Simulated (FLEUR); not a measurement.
# A series of single points on NiS

System: NiS (4 atoms in the cell).
Method: Kohn-Sham DFT of a periodic cell, PBEsol, all-electron, spin-polarised (FLEUR MaX-R8.1 (later development tree)).

The 7 runs differ only in the geometry, by an even scaling of the cell at fixed fractional positions. The structure derives from an entry of the Crystallography Open Database.

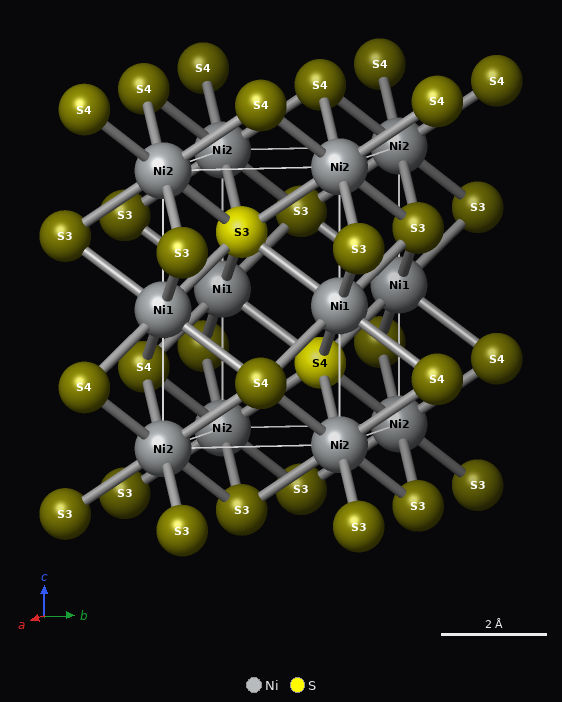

Figure 1. The structure of run 4 (ball-and-stick view of the cell of the calculation, seen slightly off an axis; neighbours outside the cell are drawn fainter; atoms are numbered from 1 in the order of the input). An atom can appear more than once, as a periodic image.

**Input of run 4**
```
<?xml version="1.0" encoding="UTF-8" standalone="no"?>
<fleurInput fleurInputVersion="0.39">
   <comment>
      NiS                                                                                                 
   </comment>
   <calculationSetup>
      <cutoffs Kmax="5.16" Gmax="16.0" GmaxXC="16.0" numbands="0"/>
      <scfLoop itmax="60" minDistance="0.00001" maxIterBroyd="15" imix="Anderson" alpha="0.05" precondParam="0.0" spinf="2.0" sdNocoIR="T"/>
      <coreElectrons ctail="T" frcor="F" kcrel="0" coretail_lmax="0"/>
      <xcFunctional name="PBEs" relativisticCorrections="F"/>
      <magnetism jspins="2"/>
      <soc l_soc="F" theta="0.0" phi="0.0" spav="F"/>
      <expertModes spex="0" secvar="F"/>
      <geometryOptimization l_f="T" forcealpha="1.0" forcemix="BFGS" epsdisp="0.0005" epsforce="0.0002"/>
      <ldaU l_linMix="F" mixParam="0.05" spinf="1.0"/>
   </calculationSetup>
   <cell>
      <bzIntegration valenceElectrons="48.0" mode="hist" fermiSmearingEnergy="0.00183747">
         <kPointListSelection listName="default-1"/>
         <!-- k-points included here -->
         <xi:include xmlns:xi="http://www.w3.org/2001/XInclude" href="kpts.xml"> </xi:include>
      </bzIntegration>
      <!-- symmetry operations included here -->
      <xi:include xmlns:xi="http://www.w3.org/2001/XInclude" href="sym.xml"> </xi:include>
      <bulkLattice scale="1.0">
         <bravaisMatrix>
            <row-1>    6.4723119767549990     0.0000000000000000     0.0000000000000000</row-1>
            <row-2>   -3.2361559883774995     5.6051865931604787     0.0000000000000000</row-2>
            <row-3>    0.0000000000000000     0.0000000000000000    10.0911375053639993</row-3>
         </bravaisMatrix>
      </bulkLattice>
   </cell>
   <atomSpecies>
      <species name="Nickel (Ni1.000" element="Ni" atomicNumber="28">
         <mtSphere radius="2.15" gridPoints="735" logIncrement="0.017"/>
         <atomicCutoffs lmax="9" lnonsphr="9"/>
         <electronConfig flipSpins="F">
            <coreConfig>(1s1/2) (2s1/2) (2p1/2) (2p3/2)</coreConfig>
            <valenceConfig>(3s1/2) (3p1/2) (3p3/2) (4s1/2) (3d3/2) (3d5/2)</valenceConfig>
            <stateOccupation state="(3d3/2)" spinUp="1.6" spinDown="1.6"/>
            <stateOccupation state="(3d5/2)" spinUp="2.9" spinDown="1.9"/>
         </electronConfig>
         <energyParameters s="4" p="4" d="3" f="4"/>
         <lo type="SCLO" l="0" n="3" eDeriv="0"/>
         <lo type="SCLO" l="1" n="3" eDeriv="0"/>
         <lo type="SCLO" l="1" n="3" eDeriv="1"/>
         <lo type="SCLO" l="2" n="3" eDeriv="2"/>
         <lo type="SCLO" l="3" n="4" eDeriv="2"/>
      </species>
      <species name="Sulfur (S)" element="S" atomicNumber="16">
         <mtSphere radius="1.9" gridPoints="649" logIncrement="0.018"/>
         <atomicCutoffs lmax="8" lnonsphr="8"/>
         <electronConfig flipSpins="F">
            <coreConfig>(1s1/2) (2s1/2) (2p1/2) (2p3/2)</coreConfig>
            <valenceConfig>(3s1/2) (3p1/2) (3p3/2)</valenceConfig>
            <stateOccupation state="(3p1/2)" spinUp="0.666667" spinDown="0.666667"/>
            <stateOccupation state="(3p3/2)" spinUp="1.333333" spinDown="1.333333"/>
         </electronConfig>
         <energyParameters s="3" p="3" d="3" f="4"/>
         <lo type="SCLO" l="0" n="3" eDeriv="2"/>
         <lo type="SCLO" l="1" n="3" eDeriv="2"/>
         <lo type="SCLO" l="2" n="3" eDeriv="2"/>
         <lo type="SCLO" l="3" n="4" eDeriv="2"/>
      </species>
   </atomSpecies>
   <atomGroups>
      <atomGroup species="Nickel (Ni1.000">
         <relPos label="                   1">.0000000000 .0000000000 1.000/2.000</relPos>
         <relPos label="                   2">.0000000000 .0000000000 .0000000000</relPos>
         <force calculate="T" relaxXYZ="TTT"/>
      </atomGroup>
      <atomGroup species="Sulfur (S)">
         <relPos label="                   3">-1.000/3.000 1.000/3.000 -1.000/4.000</relPos>
         <relPos label="                   4">1.000/3.000 -1.000/3.000 1.000/4.000</relPos>
         <force calculate="T" relaxXYZ="TTT"/>
      </atomGroup>
   </atomGroups>
   <output dos="F" band="F" slice="F">
      <checks vchk="F" cdinf="F"/>
      <bandDOS minEnergy="-.5*Htr" maxEnergy="0.5*Htr" sigma="0.015" storeEVData="T"/>
      <vacuumDOS vacdos="F" integ="F" star="F" nstars="0" locx1="0.0" locy1="0.0" locx2="0.0" locy2="0.0" nstm="0" tworkf="0.0"/>
      <unfoldingBand unfoldBand="F" supercellX="1" supercellY="1" supercellZ="1"/>
      <plotting iplot="0" polar="F">
         <plot TwoD="T" vec1="  1.0  0.0  0.0" vec2="  0.0  1.0  0.0" vec3="  0.0  0.0  1.0" zero="  0.0  0.0  0.0" file="plot"/>
      </plotting>
      <chargeDensitySlicing numkpt="0" minEigenval="0.0" maxEigenval="0.0" nnne="0" pallst="F"/>
      <specialOutput eonly="F"/>
      <moessbauerParams electricFieldGradient="T" isomerShift="T" coreHyperfine="T" valenceHyperfine="T"/>
      <magneticCircularDichroism mcd="F" energyLo="-10.0" energyUp="0.0"/>
   </output>
  <!-- We include the file relax.xml here to enable relaxations (see documentation) -->
  <xi:include xmlns:xi="http://www.w3.org/2001/XInclude" href="relax.xml"> <xi:fallback/> </xi:include>
</fleurInput>
```

Command:
```bash
inpgen -f crystal.txt -profile fastHighL; mpirun -n 4 fleur_MPI -pe_per_kpt 1
```

Run 3 has the same physical settings and fractional positions; its lattice vectors (Å) are:
```
   3.402013    0.000000    0.000000
  -1.701006    2.946229    0.000000
   0.000000    0.000000    5.304160
```

**Results, with one run withheld**

| run | volume per atom (Å³) | free energy per atom, from the lowest run given (meV) |
| --- | --- | --- |
| 1 | 12.749 | 0.00 |
| 2 | 13.020 | 2.61 |
| 3 | 13.291 | ? |
| 4 | 13.562 | 22.52 |
| 5 | 13.834 | 38.72 |
| 6 | 14.105 | 58.46 |
| 7 | 14.376 | 81.31 |

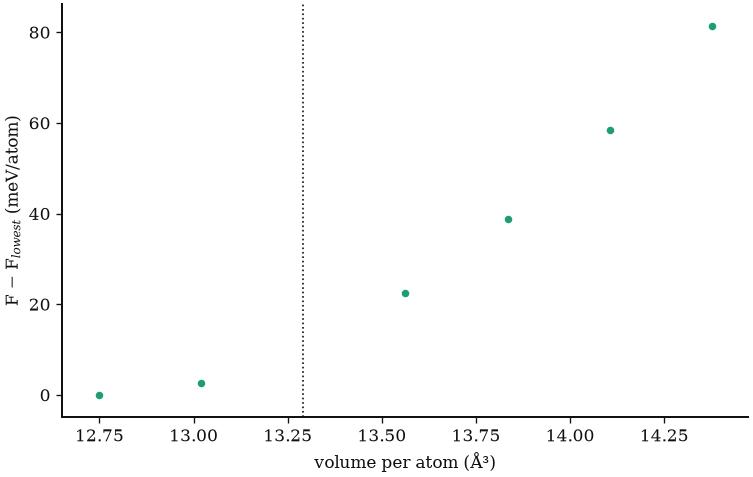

Figure 2. Free energy per atom of the runs given; the dotted line marks run 3.

Estimate the energy of run 3 from the others.

A cubic polynomial in V^(−2/3) (the Birch–Murnaghan form), fitted to the 6 runs given, misses them by at most 0.02 meV per atom. With x = V^(−2/3) − 0.17562 Å⁻², it reads F = 23.857 − 6265.8 x + 4.0559e+05 x² + 7.5373e+05 x³ (meV per atom). At run 3 it gives 10.31 meV per atom, and the run itself gives 10.31. The fit has its minimum at 12.755 Å³ per atom, where V d²F/dV² gives 158 GPa. Cell shape and fractional positions are held, so this is the stiffness under even scaling; the relaxed bulk modulus wasn't computed.

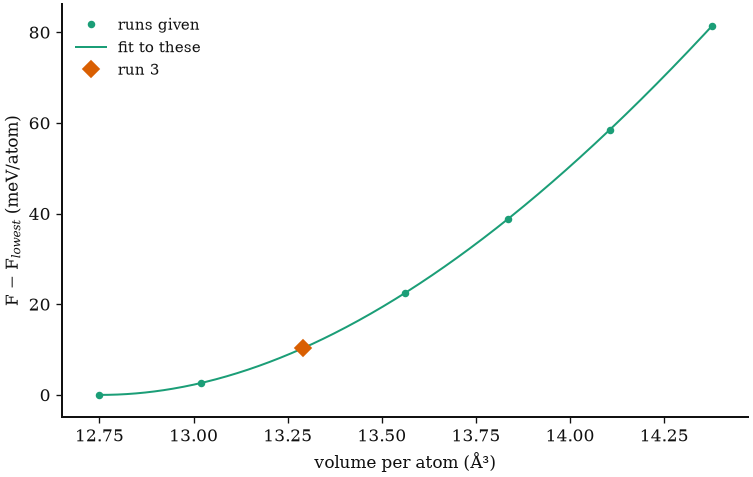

Figure 3. The fit and the withheld run.

**Output (run 3)**
```
Welcome to FLEUR        (www.flapw.de)
      MaX-Release 8.1          (www.max-centre.eu)

 ========== k-point set info ==========
 Selected k-point list: default-1
 k-point list type: mesh
 9 x 9 x 5
 Number of k points: 36

 ------------Calculation Setup---------------------------
 Number of MPI-tasks      :            4
 Number of PE/node        :            4
 Number of OMP-threads    :            1
 Using exactly            1  PE per kpt
 Using exactly            1  PE per kpt
 k-points in parallel     :            4
 pe's per k-point         :            1
 No of k-point loops      :            9
 Using exactly            1  PE per kpt
 Using exactly            1  PE per kpt
 Eigenvalue solver        :       lapack
 Number of basis functions:          982
 Approximate size of matrices (H+S) per k-point:         0.014 GB
 --------------------------------------------------------

 Iteration:     1   Distance:      22.85089823 me/bohr^3

 Iteration:     2   Distance:      17.74006532 me/bohr^3

 Iteration:     3   Distance:      13.43507072 me/bohr^3

 Iteration:     4   Distance:      10.01511381 me/bohr^3

 Iteration:     5   Distance:       5.92985168 me/bohr^3

 Iteration:     6   Distance:       5.93185438 me/bohr^3

 Iteration:     7   Distance:       3.54709348 me/bohr^3

 Iteration:     8   Distance:       1.92277254 me/bohr^3

 Iteration:     9   Distance:       1.84682658 me/bohr^3

 Iteration:    10   Distance:       0.29674438 me/bohr^3

 Iteration:    11   Distance:       0.64761651 me/bohr^3

 Iteration:    12   Distance:       0.53487697 me/bohr^3

 Iteration:    13   Distance:       0.16943258 me/bohr^3

 Iteration:    14   Distance:       0.19261908 me/bohr^3

 Iteration:    15   Distance:       0.06007130 me/bohr^3

 Iteration:    16   Distance:       0.05898414 me/bohr^3

 Iteration:    17   Distance:       0.05519803 me/bohr^3

 Iteration:    18   Distance:       0.01751095 me/bohr^3

 Iteration:    19   Distance:       0.00665775 me/bohr^3

 Iteration:    20   Distance:       0.00897516 me/bohr^3

 Iteration:    21   Distance:       0.00161664 me/bohr^3

 Iteration:    22   Distance:       0.00158959 me/bohr^3

 Iteration:    23   Distance:       0.00042757 me/bohr^3

 Iteration:    24   Distance:       0.00042494 me/bohr^3

 Iteration:    25   Distance:       0.00010309 me/bohr^3

 Iteration:    26   Distance:       0.00000993 me/bohr^3

 ********************************************************************
 Run finished successfully
 Stop message:
   all done
 ********************************************************************
```

Wall time of the runs with 4 atoms in the input: PBEsol equation of state (6 runs), 2.9 to 3.6 min each; PBEsol single point, 4.1 min. They ran on 4 MPI ranks of Arm Neoverse V2. The times give a sense of scale, and aren't a controlled comparison. The hosts were shared with other jobs.
